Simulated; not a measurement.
Here is a crystal structure:

```cif
data_structure
_symmetry_space_group_name_H-M 'P 1'
_symmetry_Int_Tables_number 1
_cell_length_a 3.7716
_cell_length_b 3.7716
_cell_length_c 6.2982
_cell_angle_alpha 90.000
_cell_angle_beta 90.000
_cell_angle_gamma 120.000
_cell_volume 77.59
loop_
_atom_site_label
_atom_site_type_symbol
_atom_site_fract_x
_atom_site_fract_y
_atom_site_fract_z
_atom_site_occupancy
Zr1 Zr 0.00000 0.00000 0.00000 1
Se1 Se 0.33333 0.66667 0.25249 1
Se2 Se 0.66667 0.33333 0.74751 1
```

Q: Work out the structure from the coordinates.

A: Formula: ZrSe₂. The atoms follow space group P-3m1 (No. 164); the Bravais lattice is primitive hexagonal. This arrangement goes by the name cadmium iodide (CdI₂, 1T) type. Cell content: 1 Zr, 2 Se, that is 1 formula unit. The polyhedra are ZrSe6 octahedra; they share edges. Around each Zr lie six Se in an octahedral arrangement at 2.70 Å. The coordination shell of Se holds three Zr in a trigonal pyramidal arrangement at 2.70 Å. Some metal-metal contacts may not be counted. The contacts within bonding distance build ZrSe2 layers parallel to (001).

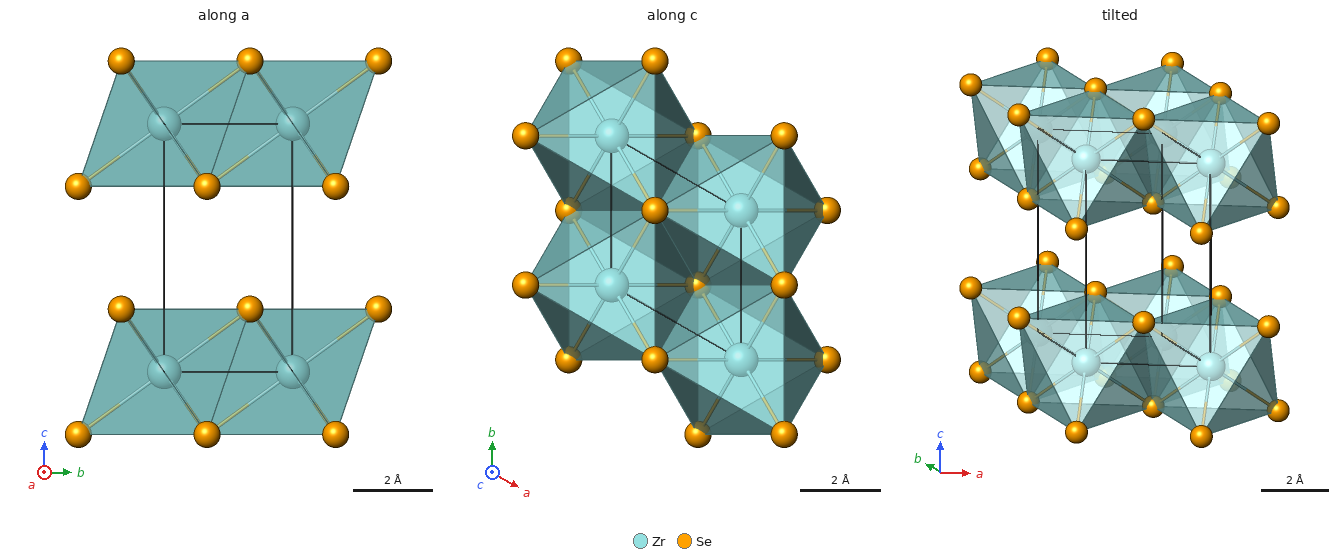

Structure drawing (polyhedral), viewed along the a axis, along the c axis and slightly off an axis. The edges of the conventional unit cell are marked. Some neighbours outside the box are added.

Origin of the cell: a structure based on an entry of the Crystallography Open Database. It was relaxed at fixed volume with DFT PBE, scalar-relativistic, plane waves, PAW.

The PBE fixed-volume relaxation behind this (3 atoms in its input) needed 30 s on one thread of Intel Xeon 6975P-C (Granite Rapids), with a peak memory of 0.53 GiB. Command: `dft run input.yaml --threads 1 --pin off --max-ram 2560MiB --backend cpu --events-out ev --progress --plain --runs-dir out`. The host was shared, and the program was a development build.
